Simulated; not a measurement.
```xyz
6
Lattice="-1.4371 2.4891 0.0000 -4.3112 -2.4891 0.0000 1.4371 0.8297 4.9251" Properties=species:S:1:pos:R:3 pbc="T T T"
Mo   -2.8241    0.0000    3.5942
Mo   -1.3871    2.4890    3.5942
Mo   -1.4870    0.8297    1.3310
Mo   -2.9241   -1.6594    1.3310
N    -2.8741    0.0000    0.0000
N     0.0000    0.0000    0.0000
```

Space group P-1; a cell that goes back to a database of computed crystals (as listed there, or changed since), not necessarily the ambient phase; not relaxed (largest force 0.3 eV/Å); computed without spin polarisation.

These are results of DFT PBEsol, scalar-relativistic, plane waves, PAW, not measurements.

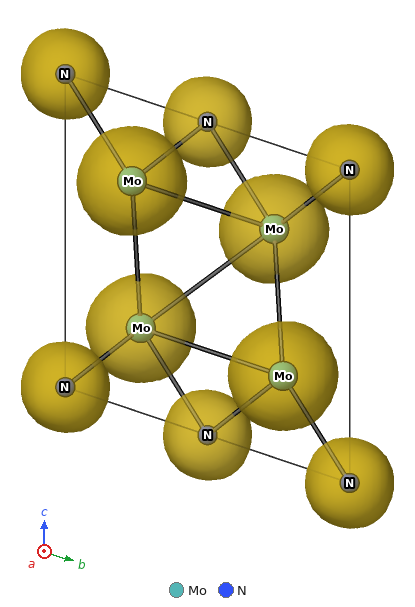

Mo$_{2}$N. Isosurface of the valence charge density (pseudo) at 1 e/Å³ (yellow), seen along the a axis. Sticks mark near contacts.

The density is the valence pseudo-density of a PAW calculation; it isn't the true density close to the nuclei.

Q: What does this surface tell about the bonding?

A: At this value the density breaks into separate islands; it holds about 65 % of the electrons treated as valence (semicore included). It bridges none of the near contacts. It is pinched off along the sampled Mo–N (2.09 Å), Mo–Mo (2.76 Å), Mo–N (2.16 Å) and Mo–Mo (2.81 Å) contacts. On the grid the lowest density along these lines, outside the cores, is 0.71 e/Å³ (Mo–N, 2.09 Å), 0.39 e/Å³ (Mo–Mo, 2.76 Å), 0.61 e/Å³ (Mo–N, 2.16 Å) and 0.36 e/Å³ (Mo–Mo, 2.81 Å).

Q: Metal or insulator at this level of theory?

A: It has no gap at the Fermi level in this calculation; for some compounds with open d or f shells that is a failure of the functional, or of the magnetic order tried, and not a property.

Timing: the PBEsol single point behind this (6 atoms in its input) needed 31 s of wall time on 2 threads of Intel Xeon 6975P-C (Granite Rapids), with a peak memory of 1.5 GiB. The command was `dft run input.yaml --threads 2 --pin off --max-ram 5120MiB --backend cpu --events-out ev --progress --plain --runs-dir out`. The host was shared, so the time is rough. The program was a development build.
